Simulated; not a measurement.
Single-point calculation of Fe3Ge (part 2 of 2)

The same run, continued: Fe3Ge (Fm-3m, 4 atoms in the cell); DFT, PBEsol, plane waves, PAW, spin-polarised; cutoff 420 eV, 10×10×10 k-mesh, Gaussian smearing of 0.05 eV, collinear spins. The structure derives from a Materials Project entry.

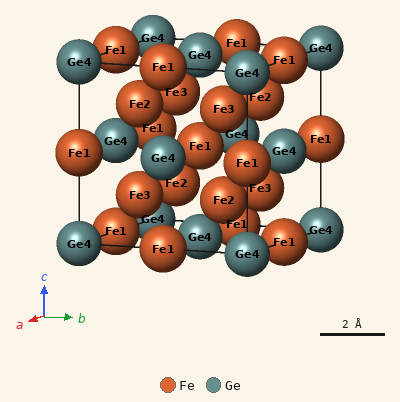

The input geometry (spheres-only view of the cell 4 times as large as that of the calculation, set on its symmetry axes, seen slightly off an axis; atoms are numbered from 1 in the order of the input).

### Output, continued
```
  k-point 2 ↑: bands = ["-70.2606", "-69.2009", "-69.1910", "-36.4519", "-36.4519", "-36.4506", "-35.4270", "-35.4270", "-35.4240", "-35.3867", "-35.3812", "-35.3812", "-6.4814", "-6.4800", "-6.4800", "-6.4544", "-6.4544", "6.5900", "13.0882", "13.4073", "13.4073", "14.4794", "14.4794", "14.7604", "14.8910", "14.8910", "16.6399", "16.6399", "16.7888", "16.9733", "16.9733", "17.5194", "17.5194", "19.6370", "21.0971", "21.5340", "21.5340", "23.6157", "23.6157", "24.0499", "26.5192", "26.5192"]
  k-point 46 ↓: bands = ["-67.4191", "-67.4176", "-67.2729", "-33.7887", "-33.7463", "-33.7109", "-33.7054", "-33.6415", "-33.6397", "-33.4872", "-33.4654", "-33.4479", "-6.4944", "-6.4910", "-6.4873", "-6.4720", "-6.4675", "8.6502", "12.4082", "13.1382", "13.8120", "15.4842", "16.2864", "16.3634", "16.6014", "17.1626", "17.3132", "17.4441", "18.1572", "18.7922", "18.8473", "18.9814", "19.0489", "19.5546", "19.6111", "19.6246", "23.7419", "25.4434", "26.0006", "27.1350", "30.3072", "30.7434"]
```

### File rho_z.tsv
```
# z_ang	rho[e/angstrom^3]	rho_spin[e/angstrom^3]
# format = dft-planar-average/11
# lattice	0.000000000	2.875585766	2.875585766
# lattice	2.875585766	0.000000000	2.875585766
# lattice	2.875585766	2.875585766	0.000000000
# sites	4
# site	26	2.875585766	2.875585766	2.875585766
# site	26	1.437792883	1.437792883	1.437792883
# site	26	4.313378649	4.313378649	4.313378649
# site	32	0.000000000	0.000000000	0.000000000
0.000000	1.528346e0	4.616450e-3
0.135556	1.407453e0	7.481822e-3
0.271113	1.157360e0	1.680702e-2
0.406669	9.845411e-1	3.385753e-2
0.542226	9.947114e-1	5.868807e-2
0.677782	1.161216e0	8.861187e-2
0.813338	1.383846e0	1.175457e-1
0.948895	1.539766e0	1.379629e-1
1.084451	1.547105e0	1.453540e-1
1.220008	1.419212e0	1.420059e-1
1.355564	1.251703e0	1.373421e-1
1.491121	1.154431e0	1.433224e-1
1.626677	1.186633e0	1.655321e-1
1.762233	1.329144e0	1.971700e-1
1.897790	1.492332e0	2.238439e-1
2.033346	1.564202e0	2.340176e-1
2.168903	1.492332e0	2.238439e-1
2.304459	1.329144e0	1.971700e-1
2.440015	1.186633e0	1.655321e-1
2.575572	1.154431e0	1.433224e-1
2.711128	1.251703e0	1.373421e-1
2.846685	1.419212e0	1.420059e-1
2.982241	1.547105e0	1.453540e-1
3.117797	1.539766e0	1.379629e-1
3.253354	1.383846e0	1.175457e-1
3.388910	1.161216e0	8.861187e-2
3.524467	9.947114e-1	5.868807e-2
3.660023	9.845411e-1	3.385753e-2
3.795580	1.157360e0	1.680702e-2
3.931136	1.407453e0	7.481822e-3
```

### File v_z.tsv
```
# z_ang	v_es[eV]	v_tot_up[eV]	v_tot_dn[eV]
# format = dft-planar-average/11
# xc	pbesol
# density_cutoff_ev	1680
# datasets	Fe=:simpson_from_first_knot:soft:shift=-844433	Ge=:simpson_from_first_knot:soft:shift=-1170623
# lattice	0.000000000	2.875585766	2.875585766
# lattice	2.875585766	0.000000000	2.875585766
# lattice	2.875585766	2.875585766	0.000000000
# sites	4
# site	26	2.875585766	2.875585766	2.875585766
# site	26	1.437792883	1.437792883	1.437792883
# site	26	4.313378649	4.313378649	4.313378649
# site	32	0.000000000	0.000000000	0.000000000
0.000000	9.416314e0	-3.042613e0	-3.012260e0
0.135556	9.228735e0	-3.275399e0	-3.245151e0
0.271113	8.781268e0	-3.826337e0	-3.795049e0
0.406669	8.307624e0	-4.405873e0	-4.374006e0
0.542226	7.966131e0	-4.825510e0	-4.798565e0
0.677782	7.832588e0	-5.011850e0	-4.985320e0
0.813338	7.922479e0	-4.972616e0	-4.916812e0
0.948895	8.099039e0	-4.859888e0	-4.735797e0
1.084451	8.146322e0	-4.885671e0	-4.667497e0
1.220008	7.987088e0	-5.114687e0	-4.798630e0
1.355564	7.756742e0	-5.392845e0	-5.007745e0
1.491121	7.657641e0	-5.505373e0	-5.107565e0
1.626677	7.782062e0	-5.357832e0	-4.997639e0
1.762233	8.106891e0	-4.970977e0	-4.668243e0
1.897790	8.475756e0	-4.523234e0	-4.268463e0
2.033346	8.639342e0	-4.321893e0	-4.085657e0
2.168903	8.475756e0	-4.523234e0	-4.268463e0
2.304459	8.106891e0	-4.970977e0	-4.668243e0
2.440015	7.782062e0	-5.357832e0	-4.997639e0
2.575572	7.657641e0	-5.505373e0	-5.107565e0
2.711128	7.756742e0	-5.392845e0	-5.007745e0
2.846685	7.987088e0	-5.114687e0	-4.798630e0
2.982241	8.146322e0	-4.885671e0	-4.667497e0
3.117797	8.099039e0	-4.859888e0	-4.735797e0
3.253354	7.922479e0	-4.972616e0	-4.916812e0
3.388910	7.832588e0	-5.011850e0	-4.985320e0
3.524467	7.966131e0	-4.825510e0	-4.798565e0
3.660023	8.307624e0	-4.405873e0	-4.374006e0
3.795580	8.781268e0	-3.826337e0	-3.795049e0
3.931136	9.228735e0	-3.275399e0	-3.245151e0
```

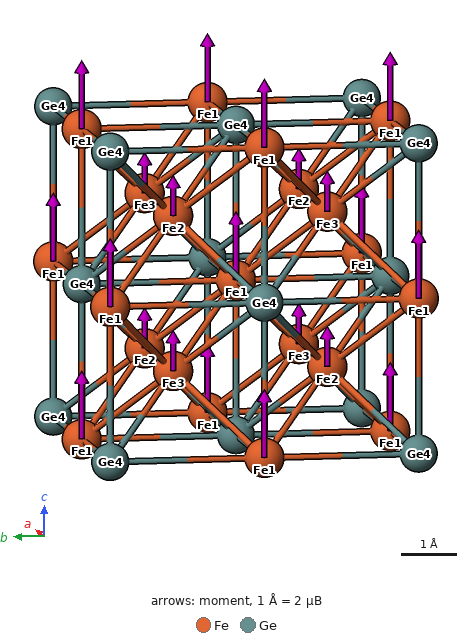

Magnetic moments of the sites as pink arrows (ball-and-stick view of the cell 4 times as large as that of the calculation, set on its symmetry axes, seen at an oblique angle; atoms are numbered from 1 in the order of the input); small moments hardly show. The run is collinear, so the axis drawn is arbitrary. Site moments: Fe1 (2.57 μB); Fe2, Fe3 (1.54 μB); Ge4 (−0.05 μB). They are counted near the atoms and needn't add up to the moment of the cell.

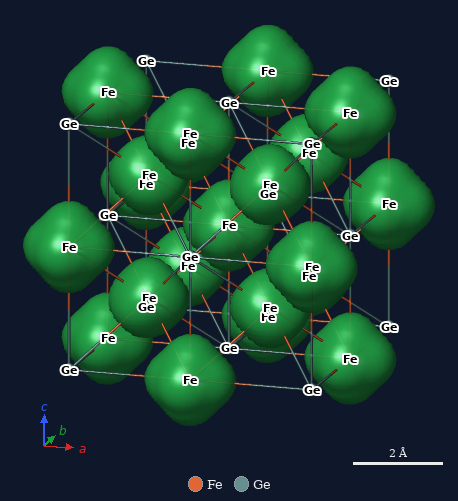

Isosurface of the spin density (up minus down) at +0.08 e/Å³ (green), seen slightly off an axis. Sticks mark near contacts. The outline is the cell set on symmetry axes. The cell of the calculation (4 atoms) carries 5.5 μB net. Core electrons are frozen (PAW), so the fields are smoothed inside the atomic spheres.

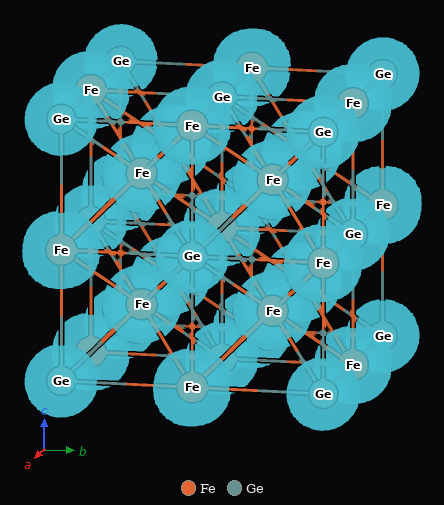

Isosurface of the valence electron density at 0.8 e/Å³ (cyan), seen slightly off an axis. Sticks mark near contacts. The outline is the cell set on symmetry axes. At this value the density breaks into separate islands; it holds about 80 % of the electrons treated as valence (semicore included). It is pinched off along the Fe–Fe (2.49 Å), Fe–Ge (2.49 Å) and Fe–Ge (2.88 Å) contacts. On the grid the lowest density along these lines, outside the cores, is 0.35 e/Å³ (Fe–Fe, 2.49 Å), 0.36 e/Å³ (Fe–Ge, 2.49 Å) and 0.24 e/Å³ (Fe–Ge, 2.88 Å).

This output came from the following input.

### The input
```yaml
crystal:
  lattice:
    - [0.0, 2.875585766, 2.875585766]
    - [2.875585766, 0.0, 2.875585766]
    - [2.875585766, 2.875585766, 0.0]
  atoms:
    - { symbol: Fe, position: [0.5, 0.5, 0.5], spin: 2.5 }
    - { symbol: Fe, position: [0.25, 0.25, 0.25], spin: 2.5 }
    - { symbol: Fe, position: [0.75, 0.75, 0.75], spin: 2.5 }
    - { symbol: Ge, position: [0.0, 0.0, 0.0] }
basis:
  ecutwfc: 420
  ecutrho_ratio: 4
  xc_grid: 3
kpoints:
  mp_grid: { grid: [10, 10, 10] }
hamiltonian:
  xc: pbesol
scf:
  occupations: { method: gaussian, width: 0.05 }
output:
  forces: true
  stress: true
  write_density: true
  write_potential: true
  elf: true
  volumetric_format: npy
magnetization:
  spin_polarized: true
```

Launched with:
```bash
dft run input.yaml --threads 4 --pin off --max-ram 9216MiB --backend cpu --events-out ev --progress --plain --runs-dir out
```

### Key numbers

| quantity | value |
| --- | --- |
| outcome | converged |
| space group (tolerance 0.01 Å) | Fm-3m (225) |
| electrons treated | 62 |
| free energy | −17600.5593 eV |
| Fermi energy | 18.033 eV |
| net moment of the cell | 5.50 μB |
| integrated absolute moment | 5.90 μB |
| pressure | −11.68 GPa |
| largest force (length of the vector) | under 0.001 eV/Å |
| hardware | 4 threads of Arm Neoverse V2, 128 GiB of memory available, shared host |
| wall time | 7.2 s (CPU time 26 s) |
| peak memory | 0.54 GiB |

Settings chosen away from the usual ones: basis.xc_grid = 3. The cell is under a tension of 11.7 GPa at this level, so it is not at its equilibrium volume.
